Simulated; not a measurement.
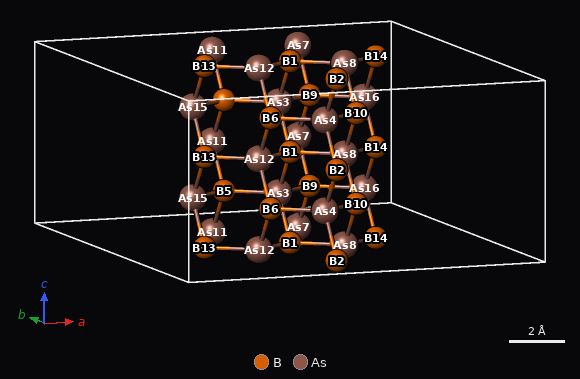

Starting structure of a wire of composition BAs. A ball-and-stick model of the 2 repeat of the cell, with the vacuum cut short (origin shifted), seen slightly off an axis.

Case: wire along [1 1 0], 16 atoms a period.

Level of theory: DFT PBEsol, scalar-relativistic, plane waves, PAW.

Input
```yaml
crystal:
  lattice:
    - [15.7, 0.0, 0.0]
    - [0.0, 17.6, 0.0]
    - [0.0, 0.0, 3.3713973113]
  atoms:
    - { symbol: B, position: [0.5, 0.5338627543, 0.0], spin: 0.3 }
    - { symbol: B, position: [0.5, 0.2629607201, 0.0], spin: 0.3 }
    - { symbol: As, position: [0.5, 0.6015882628, 0.5], spin: 0.3 }
    - { symbol: As, position: [0.5, 0.3306862286, 0.5], spin: 0.3 }
    - { symbol: B, position: [0.3926306589, 0.6693137714, 0.5], spin: 0.3 }
    - { symbol: B, position: [0.3926306589, 0.3984117372, 0.5], spin: 0.3 }
    - { symbol: As, position: [0.6073693411, 0.7370392799, 0.0], spin: 0.3 }
    - { symbol: As, position: [0.6073693411, 0.4661372457, 0.0], spin: 0.3 }
    - { symbol: B, position: [0.6073693411, 0.6693137714, 0.5], spin: 0.3 }
    - { symbol: B, position: [0.6073693411, 0.3984117372, 0.5], spin: 0.3 }
    - { symbol: As, position: [0.3926306589, 0.7370392799, 0.0], spin: 0.3 }
    - { symbol: As, position: [0.3926306589, 0.4661372457, 0.0], spin: 0.3 }
    - { symbol: B, position: [0.2852613178, 0.5338627543, 0.0], spin: 0.3 }
    - { symbol: B, position: [0.7147386822, 0.5338627543, 0.0], spin: 0.3 }
    - { symbol: As, position: [0.2852613178, 0.6015882628, 0.5], spin: 0.3 }
    - { symbol: As, position: [0.7147386822, 0.6015882628, 0.5], spin: 0.3 }
basis:
  ecutwfc: 420
kpoints:
  mp_grid: { grid: [1, 1, 10] }
hamiltonian:
  xc: pbesol
scf:
  occupations: { method: gaussian, width: 0.05 }
  lower_state_search: "off"
output:
  forces: true
  stress: true
  eigenvalues: true
  populations: true
  write_density: true
  write_potential: true
  elf: true
  volumetric_format: npy
magnetization:
  spin_polarized: true
relax:
  adjacent_minimum: "off"
  f_tol: 0.02
  max_steps: 45
  cell: { fix: [a, b, alpha, beta, gamma], stress_tol: 0.03 }
```

Launched with:
```bash
dft run input.yaml --threads 4 --pin off --max-ram 11264MiB --backend cpu --events-out ev --progress --plain --runs-dir out
```

Q: Where does the relaxation end?

A: The energy falls by 4.345 eV per cell of the calculation in 13 accepted moves (15 points after the start). The largest force component goes from 1.9 to 0.016 eV/Å. The line search rejected the trial step at point 9 of the run, counted from 0. At 1 point the geometry stayed and the basis and grid were re-selected for the new cell (energy shift of 0.7 meV per cell of the calculation at most each time). The largest moves relative to the centre of the atoms, 0.87 Å, are those of B6 and B10. By element the largest moves are B 0.87 Å, As 0.60 Å. Along the periodic axis the drawn cell goes c 6.743 → 6.780 Å (+0.5 %). Some distances before and after: B6–B10 3.371 → 1.679 Å, As7–As11 3.371 → 2.501 Å, B2–As4 2.065 → 1.933 Å, As4–B10 2.065 → 2.159 Å. New near contacts form, among them: As7–As11 (3.37 → 2.50 Å), B6–B10 (3.37 → 1.68 Å). Among the angles between lasting bonds that change: B1–As12–B13 109.5° → 84.8°, B1–As12–B6 109.5° → 90.0°, B9–As16–B14 109.5° → 94.6°.

Step by step:

```json
{"step": "0", "E − E(0), meV/atom": "0.00", "largest force component, eV/Å": "1.8908", "note": ""}
{"step": "1", "E − E(0), meV/atom": "-106.95", "largest force component, eV/Å": "1.3818", "note": ""}
{"step": "2", "E − E(0), meV/atom": "-170.95", "largest force component, eV/Å": "0.5780", "note": ""}
{"step": "3", "E − E(0), meV/atom": "-179.08", "largest force component, eV/Å": "0.7776", "note": ""}
{"step": "4", "E − E(0), meV/atom": "-181.86", "largest force component, eV/Å": "1.4289", "note": ""}
{"step": "5", "E − E(0), meV/atom": "-189.43", "largest force component, eV/Å": "0.2767", "note": ""}
{"step": "6", "E − E(0), meV/atom": "-193.17", "largest force component, eV/Å": "0.3474", "note": ""}
{"step": "7", "E − E(0), meV/atom": "-213.48", "largest force component, eV/Å": "1.1988", "note": ""}
{"step": "8", "E − E(0), meV/atom": "-253.31", "largest force component, eV/Å": "1.4299", "note": ""}
{"step": "9", "E − E(0), meV/atom": "-253.10", "largest force component, eV/Å": "3.8026", "note": "rejected"}
{"step": "10", "E − E(0), meV/atom": "-267.22", "largest force component, eV/Å": "0.8882", "note": ""}
{"step": "11", "E − E(0), meV/atom": "-268.34", "largest force component, eV/Å": "0.6203", "note": ""}
{"step": "12", "E − E(0), meV/atom": "-271.21", "largest force component, eV/Å": "0.1389", "note": ""}
{"step": "13", "E − E(0), meV/atom": "-271.45", "largest force component, eV/Å": "0.0780", "note": ""}
{"step": "14", "E − E(0), meV/atom": "-271.49", "largest force component, eV/Å": "0.0165", "note": ""}
{"step": "15", "E − E(0), meV/atom": "-271.54", "largest force component, eV/Å": "0.0165", "note": "same geometry, new basis"}
```

After the run, drawn alike:

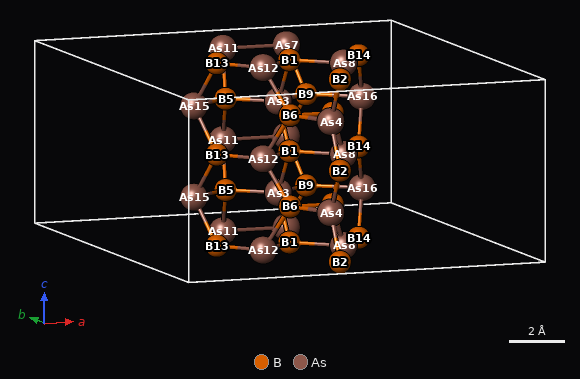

The PBEsol cell relaxation behind this (16 atoms in its input) took 13 min of wall time on 4 threads of Arm Neoverse V2, with a peak memory of 2.4 GiB. The host was shared, and the program was a development build.
